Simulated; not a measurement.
# Cu3Pt (Pm-3m): a series of runs

One crystal, Cu3Pt, is run at these levels: PBE; tasks: single point.

All numbers are computed with an electronic-structure code; they aren't measurements. Logs are shortened: lines on timing, memory, paths and dates and some standing lists are left out, and cuts for length are marked.

**1. Starting point**

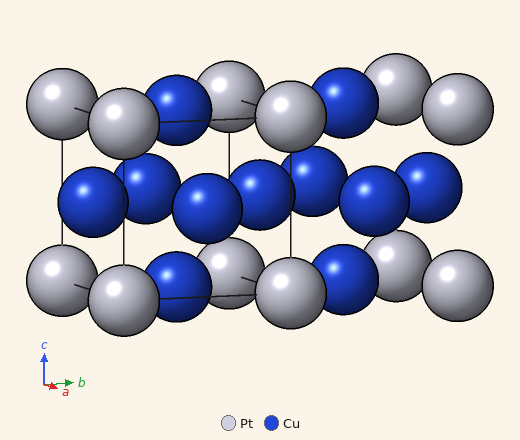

The structure, seen slightly off an axis (platinum light grey, copper blue).

**2. Single point, PBE, 12.00 Å³/atom (volume scaled by 0.94)**

input.yaml

```yaml
crystal:
  lattice:
    - [3.6342644633, 0.0, 0.0]
    - [0.0, 3.6342644633, 0.0]
    - [0.0, 0.0, 3.6342644633]
  atoms:
    - { symbol: Pt, position: [0.0, 0.0, 0.0] }
    - { symbol: Cu, position: [0.5, 0.5, 0.0] }
    - { symbol: Cu, position: [0.5, 0.0, 0.5] }
    - { symbol: Cu, position: [0.0, 0.5, 0.5] }
kpoints:
  mp_grid: { grid: [7, 7, 7] }
scf:
  occupations: { method: fermi_dirac, width: 0.05 }
hamiltonian:
  xc: pbe
  pseudopotentials: { kind: all_electron, lapw: { basis_error: 0.001 } }
output:
  forces: true
  stress: true
  eigenvalues: true
```

Potentials or basis: all-electron LAPW, scalar-relativistic.

On the command line:

```
> dft run input.yaml --threads 2 --pin off --max-ram 6144MiB --backend cpu --events-out ev --progress --plain --runs-dir out
```

Output:

```text
Warning: RAYON_NUM_THREADS=2 ignored (pool sized by the plan → 2); use --threads N
LAPW: plane waves up to 8.976 Å⁻¹, error target 1.0e-3 eV per atom; small_component_spin mean_spin; Cu in spheres of 1.256 Å, 19 of its electrons in bands, Dirac shells []; Pt in spheres of 1.314 Å, 42 of its electrons in bands, Dirac shells [] (how accurate: hamiltonian.pseudopotentials.lapw.basis_error, Limitations)
Engine: dft, x86_64-unknown-linux-gnu
Pseudopotentials: kind: all_electron
Pseudopotential: Pt, LAPW, valence charge 42, lapw/all_electron/scalar/gaussian/Pt, Koelling and Harmon's equation, gaussian nucleus
Pseudopotential: Cu, LAPW, valence charge 19, lapw/all_electron/scalar/gaussian/Cu, Koelling and Harmon's equation, gaussian nucleus
Functional definition: PBE
  parameter kappa = 0.804
  parameter beta = 0.06672455060314922
  exchange = pbe_x(kappa = kappa, mu = beta*pi^2/3)
  correlation = pbe_c(beta = beta)
Crystal: 4 atoms, lattice volume = 48.001 Å³
Basis set: ecut = 306.93550808484696 eV, 587 PW (Γ), exchange–correlation at level 2
Bands: 60, of which v1, the nominal top of the filled ones, is band 50 counted from 1 (49 counted from 0)
Symmetry: 48 space group operations
Space group: Pm-3m (ITA 221), of the structure as read, at distance tolerance 3.6e-5 Å
k-points: 20 of 343
Non-local potential: Pt, projectors of the file, none
Non-local potential: Cu, projectors of the file, none
Initial density: superposition of atomic densities (chi_scale 0.1, normalization cell, long waves kept (reshape's long-wave potential 0.00 eV rms))
Initial wavefunctions: plane waves of lowest kinetic energy (no species holds an atomic orbital)
Functional: x = pbe(κ = 0.804, μ = 0.2195149727645171), c = pbe(β = 0.06672455060314922)
iter 1 solved again at ethr=1.04e-3 eV; its pass at ethr=1.00e-1 eV (dr2=1.03e0 eV) is discarded
SCF iter   1: F=—  HF=-636063.596411 eV  |F-HF|=—  |Δ(HF+E_count)|=         —  Δρ=5.13e-2  dr2=1.03e0  ethr=1.04e-3  ⟨swp⟩=2.0  Hψ=7901  notcnv=0
preconditioner: auto → Kerker (q_TF=auto, 3.078 Å⁻¹)  [metal: Δε(μ)=0.105 eV  Ē_g=11.565 eV  σ=0.050 eV  W_gap=0.40  n_scr=26 (ndim 8)  ℏωp=35.1 eV  f_vac=0.000  D(μ)=2.54/eV (n_scr^D=26)]
SCF iter   2: F=—  HF=-636067.848531 eV  |F-HF|=—  |Δ(HF+E_count)|=    4.25e0  Δρ=5.89e-2  dr2=2.78e0  ethr=1.04e-3  ⟨swp⟩=3.0  Hψ=4037  notcnv=0
preconditioner: auto → Resta (q_TF=auto, 3.078 Å⁻¹)  ε∞=7.4  [insulator: Δε(μ)=0.184 eV  Ē_g=13.945 eV  σ=0.050 eV  W_gap=0.52  n_scr=26 (ndim 8)  ℏωp=35.1 eV  f_vac=0.000  D(μ)=0.60/eV (n_scr^D=0)  ε∞_Penn≈7.4]
SCF iter   3: F=—  HF=-636061.270868 eV  |F-HF|=—  |Δ(HF+E_count)|=    6.58e0  Δρ=1.83e-2  dr2=2.39e-1  ethr=1.04e-3  ⟨swp⟩=2.4  Hψ=3532  notcnv=0
SCF iter   4: F=—  HF=-636060.631633 eV  |F-HF|=—  |Δ(HF+E_count)|=   6.39e-1  Δρ=1.21e-2  dr2=8.31e-2  ethr=2.42e-4  ⟨swp⟩=2.0  Hψ=3618  notcnv=0
SCF iter   5: F=—  HF=-636060.585320 eV  |F-HF|=—  |Δ(HF+E_count)|=   4.63e-2  Δρ=5.86e-3  dr2=2.61e-2  ethr=8.40e-5  ⟨swp⟩=2.0  Hψ=3602  notcnv=0
SCF iter   6: F=—  HF=-636060.569481 eV  |F-HF|=—  |Δ(HF+E_count)|=   1.58e-2  Δρ=2.97e-3  dr2=5.91e-3  ethr=2.64e-5  ⟨swp⟩=2.0  Hψ=3403  notcnv=0
iter 7 solved again at ethr=3.23e-7 eV; its pass at ethr=5.97e-6 eV (dr2=3.20e-4 eV) is discarded
SCF iter   7: F=—  HF=-636060.564264 eV  |F-HF|=—  |Δ(HF+E_count)|=   5.22e-3  Δρ=6.92e-4  dr2=3.20e-4  ethr=3.23e-7  ⟨swp⟩=2.0  Hψ=5851  notcnv=0
SCF iter   8: F=—  HF=-636060.564185 eV  |F-HF|=—  |Δ(HF+E_count)|=   7.82e-5  Δρ=2.66e-4  dr2=4.69e-5  ethr=3.23e-7  ⟨swp⟩=2.0  Hψ=3419  notcnv=0
SCF iter   9: F=—  HF=-636060.564166 eV  |F-HF|=—  |Δ(HF+E_count)|=   1.99e-5  Δρ=1.30e-4  dr2=1.14e-5  ethr=4.74e-8  ⟨swp⟩=2.0  Hψ=3419  notcnv=0
SCF iter  10: F=—  HF=-636060.564161 eV  |F-HF|=—  |Δ(HF+E_count)|=   4.59e-6  Δρ=2.59e-5  dr2=3.63e-7  ethr=1.15e-8  ⟨swp⟩=2.0  Hψ=3419  notcnv=0
SCF iter  11: F=-636060.564161 eV  HF=-636060.564161 eV  |F-HF|=3.92e-8  |Δ(HF+E_count)|=   1.10e-7  Δρ=6.87e-6  dr2=3.28e-8  ethr=3.66e-10  ⟨swp⟩=2.0  Hψ=3419  notcnv=0
SCF 1 converged in 11 iterations: F = -636060.564161 eV  dr2 = 3.28e-8
SCF converged after 11 iterations
Free energy (F): -636060.564161 eV
Harris-Foulkes:  -636060.564161 eV  (|F-HF|=3.92e-8)
Internal energy: -636060.545586 eV  (E = F + TS)
E sigma→0 (E₀):  -636060.554874 eV
Entropy (-TS):   -0.018575 eV (-4.644 meV/atom)
Fermi energy:    21.311510 eV
--- Per-component energies (eV) ---
  E_band       = -4418.085356
  E_kinetic    = 706327.729808
  E_xc         = -15219.120415
  E_electrostatic = -1327169.154979  (all electrons and nuclei)
  E_smearing   = -0.018575  (= −TS)
  E_closure    = 0.000000  (closes the sum)
  E_atoms      = -636042.815201  (free atoms, spherical and without spin; not in F)
  Σ components = -636060.564161   (vs F -636060.564161, Δ=0.00e0)
  Basis errors (estimates in eV, not in F): energy 2.3e-4 per atom: plane waves 2.0e-4 (1.0e-4 summed), levels above the bands 1.4e-124, relativity 3.5e-8, radial functions 2.5e-5, core shells 5.5e-7; eigenvalues (radial functions only) 9.0e-7; not estimated: angular momenta, meshes, grids; target (lapw.basis_error) 1.0e-3; muffin-tin radii Cu 1.256 Å, Pt 1.314 Å
--- Forces (eV/Å), atoms counted from 1 ---
  atom   1  Pt     0.00000000    -0.00000000     0.00000000
  atom   2  Cu    -0.00000000    -0.00000000     0.00000000
  atom   3  Cu    -0.00000000     0.00000000     0.00000000
  atom   4  Cu     0.00000000     0.00000000     0.00000000
  max |Σ_I F_I| component: 8.14e-31 eV/Å
--- Stress (GPa, compression-positive) ---
       15.841963       0.000000       0.000000
        0.000000      15.841963       0.000000
        0.000000       0.000000      15.841963
  P = ⅓ Tr σ = 15.8420 GPa (158.420 kbar)
--- Band table (eV; the first three rows and the last of 20) ---
  k-point 0: bands = ["-281.5195", "-281.5195", "-281.5195", "-281.5069", "-281.5069", "-91.0296", "-91.0166", "-91.0166", "-76.7473", "-48.4381", "-48.4381", "-48.4381", "-48.3945", "-48.3945", "-48.3945", "-48.3694", "-48.3694", "-48.3694", "-45.2619", "-45.2533", "-45.2533", "-45.2533", "-45.2459", "-45.2459", "-45.2459", "-30.9949", "-30.9949", "-30.9949", "11.5270", "15.3722", "15.3722", "16.3231", "16.3231", "16.3231", "16.5745", "18.4096", "18.4096", "18.4096", "19.3935", "19.3935", "19.8872", "20.0441", "20.0441", "20.0441", "20.6139", "20.6139", "21.2286", "21.2286", "21.2286", "23.0777", "23.0777", "23.0777", "28.8507", "30.7386", "30.7386", "33.1931", "33.1931", "33.1931", "35.8958", "35.8958"]
  k-point 1: bands = ["-281.5195", "-281.5195", "-281.5195", "-281.5069", "-281.5069", "-91.0290", "-91.0171", "-91.0166", "-76.7473", "-48.4362", "-48.4362", "-48.4348", "-48.3950", "-48.3950", "-48.3945", "-48.3728", "-48.3708", "-48.3708", "-45.2619", "-45.2533", "-45.2533", "-45.2533", "-45.2459", "-45.2459", "-45.2459", "-30.9971", "-30.9950", "-30.9950", "11.7944", "15.4950", "15.4996", "16.4021", "16.4194", "16.4194", "16.6477", "18.3179", "18.4794", "18.4794", "19.3163", "19.4183", "19.7385", "19.7385", "19.8142", "20.0442", "20.4234", "20.5191", "20.6677", "20.6677", "21.2181", "21.9976", "24.0029", "24.0029", "29.3367", "30.4315", "31.8025", "33.0754", "33.0754", "33.1212", "34.7009", "35.4680"]
  k-point 2: bands = ["-281.5195", "-281.5195", "-281.5195", "-281.5069", "-281.5069", "-91.0274", "-91.0187", "-91.0166", "-76.7473", "-48.4313", "-48.4313", "-48.4254", "-48.3966", "-48.3966", "-48.3947", "-48.3825", "-48.3739", "-48.3739", "-45.2619", "-45.2533", "-45.2533", "-45.2533", "-45.2460", "-45.2459", "-45.2459", "-31.0020", "-30.9951", "-30.9951", "12.5593", "15.6318", "15.8239", "16.6159", "16.7038", "16.7038", "16.8853", "18.0747", "18.6849", "18.6849", "18.9455", "18.9455", "19.1088", "19.4642", "19.6021", "19.7127", "20.0360", "20.0360", "20.0446", "20.3196", "20.5035", "21.1960", "25.6728", "25.6728", "29.6619", "29.8246", "31.7490", "31.7490", "32.5488", "33.0133", "34.9984", "36.1670"]
  k-point 19: bands = ["-281.5195", "-281.5195", "-281.5195", "-281.5069", "-281.5069", "-91.0213", "-91.0207", "-91.0207", "-76.7470", "-48.4584", "-48.4277", "-48.4276", "-48.4276", "-48.3767", "-48.3767", "-48.3718", "-48.3716", "-48.3716", "-45.2619", "-45.2533", "-45.2533", "-45.2533", "-45.2460", "-45.2460", "-45.2460", "-31.0028", "-31.0025", "-31.0025", "15.3003", "15.4189", "15.4189", "16.1456", "18.0328", "18.0328", "18.2914", "18.4210", "18.4210", "18.4400", "18.4400", "18.5143", "19.3457", "19.4202", "19.4202", "19.8920", "19.9060", "20.2509", "20.2509", "20.5092", "20.5092", "21.5178", "21.6896", "21.6896", "25.8567", "27.2748", "27.2748", "27.9944", "39.7341", "39.7341", "40.3359", "40.4876"]
```

It took 4.8 s on 2 threads of AMD EPYC 9R45 (Zen 5), shared host; peak memory 0.51 GiB.

Results:

```yaml
Free_energy: -636060.5642 eV
Pressure: 15.8 GPa
Band_gap_on_the_k_mesh: none (metal or under the smearing width)
```

**3. Single point, PBE, 12.26 Å³/atom (volume scaled by 0.96)**

Edit input.yaml of step 2 so:

```diff
@@ -2,5 +2,5 @@
   lattice:
-    - [3.6342644633, 0.0, 0.0]
-    - [0.0, 3.6342644633, 0.0]
-    - [0.0, 0.0, 3.6342644633]
+    - [3.6598587183, 0.0, 0.0]
+    - [0.0, 3.6598587183, 0.0]
+    - [0.0, 0.0, 3.6598587183]
   atoms:
```

Potentials or basis: all-electron LAPW, scalar-relativistic.

On the command line:

```
> dft run input.yaml --threads 2 --pin off --max-ram 6144MiB --backend cpu --events-out ev --progress --plain --runs-dir out
```

It took 4.7 s on 2 threads of AMD EPYC 9R45 (Zen 5), shared host; peak memory 0.5 GiB.

It converged, with:

```yaml
Free_energy: -636060.6492 eV
Pressure: 10.9 GPa
Band_gap_on_the_k_mesh: none (metal or under the smearing width)
```

**4. Single point, PBE, 12.51 Å³/atom (volume scaled by 0.98)**

Edit input.yaml of step 3 so:

```diff
@@ -2,5 +2,5 @@
   lattice:
-    - [3.6598587183, 0.0, 0.0]
-    - [0.0, 3.6598587183, 0.0]
-    - [0.0, 0.0, 3.6598587183]
+    - [3.6850999209, 0.0, 0.0]
+    - [0.0, 3.6850999209, 0.0]
+    - [0.0, 0.0, 3.6850999209]
   atoms:
```

On the command line:

```
> dft run input.yaml --threads 2 --pin off --max-ram 6144MiB --backend cpu --events-out ev --progress --plain --runs-dir out
```

Run time: 4.7 s. Hardware: 2 threads of AMD EPYC 9R45 (Zen 5), shared host; peak memory 0.51 GiB.

It converged, with:

```
Free energy            : -636060.7046 eV
Pressure               : 6.6 GPa
Band gap on the k mesh : none (metal or under the smearing width)
```

**5. Single point, PBE, 12.77 Å³/atom**

Edit input.yaml of step 4 so:

```diff
@@ -2,5 +2,5 @@
   lattice:
-    - [3.6850999209, 0.0, 0.0]
-    - [0.0, 3.6850999209, 0.0]
-    - [0.0, 0.0, 3.6850999209]
+    - [3.71, 0.0, 0.0]
+    - [0.0, 3.71, 0.0]
+    - [0.0, 0.0, 3.71]
   atoms:
```

On the command line:

```
> dft run input.yaml --threads 2 --pin off --max-ram 6144MiB --backend cpu --events-out ev --progress --plain --runs-dir out
```

It took 4.6 s on 2 threads of AMD EPYC 9R45 (Zen 5), shared host; peak memory 0.51 GiB.

The run converged. Its results:

| Property | Result |
| --- | --- |
| Free energy | -636060.7339 eV |
| Pressure | 2.7 GPa |
| Band gap on the k mesh | none (metal or under the smearing width) |

**6. Single point, PBE, 13.02 Å³/atom (volume scaled by 1.02)**

Edit input.yaml of step 5 so:

```diff
@@ -2,5 +2,5 @@
   lattice:
-    - [3.71, 0.0, 0.0]
-    - [0.0, 3.71, 0.0]
-    - [0.0, 0.0, 3.71]
+    - [3.7345702525, 0.0, 0.0]
+    - [0.0, 3.7345702525, 0.0]
+    - [0.0, 0.0, 3.7345702525]
   atoms:
```

Potentials or basis: all-electron LAPW, scalar-relativistic.

On the command line:

```
> dft run input.yaml --threads 2 --pin off --max-ram 6144MiB --backend cpu --events-out ev --progress --plain --runs-dir out
```

It took 4.8 s on 2 threads of AMD EPYC 9R45 (Zen 5), shared host; peak memory 0.51 GiB.

Results (log left out):

```yaml
Free_energy: -636060.7400 eV
Pressure: -0.7 GPa
Band_gap_on_the_k_mesh: none (metal or under the smearing width)
```

**7. Single point, PBE, 13.28 Å³/atom (volume scaled by 1.04)**

Edit input.yaml of step 6 so:

```diff
@@ -2,5 +2,5 @@
   lattice:
-    - [3.7345702525, 0.0, 0.0]
-    - [0.0, 3.7345702525, 0.0]
-    - [0.0, 0.0, 3.7345702525]
+    - [3.7588213882, 0.0, 0.0]
+    - [0.0, 3.7588213882, 0.0]
+    - [0.0, 0.0, 3.7588213882]
   atoms:
```

On the command line:

```
> dft run input.yaml --threads 2 --pin off --max-ram 6144MiB --backend cpu --events-out ev --progress --plain --runs-dir out
```

Wall time 4.8 s (2 threads of AMD EPYC 9R45 (Zen 5), shared host); peak memory 0.5 GiB.

It converged, with:

| Quantity | Value |
| --- | --- |
| Free energy | -636060.7255 eV |
| Pressure | -3.7 GPa |
| Band gap on the k mesh | none (metal or under the smearing width) |

**8. Single point, PBE, 13.53 Å³/atom (volume scaled by 1.06)**

Edit input.yaml of step 7 so:

```diff
@@ -2,5 +2,5 @@
   lattice:
-    - [3.7588213882, 0.0, 0.0]
-    - [0.0, 3.7588213882, 0.0]
-    - [0.0, 0.0, 3.7588213882]
+    - [3.7827635712, 0.0, 0.0]
+    - [0.0, 3.7827635712, 0.0]
+    - [0.0, 0.0, 3.7827635712]
   atoms:
```

On the command line:

```
> dft run input.yaml --threads 2 --pin off --max-ram 6144MiB --backend cpu --events-out ev --progress --plain --runs-dir out
```

Run time: 5.1 s. Hardware: 2 threads of AMD EPYC 9R45 (Zen 5), shared host; peak memory 0.5 GiB.

Results (log left out):

| Item | Value |
| --- | --- |
| Free energy | -636060.6929 eV |
| Pressure | -6.4 GPa |
| Band gap on the k mesh | none (metal or under the smearing width) |
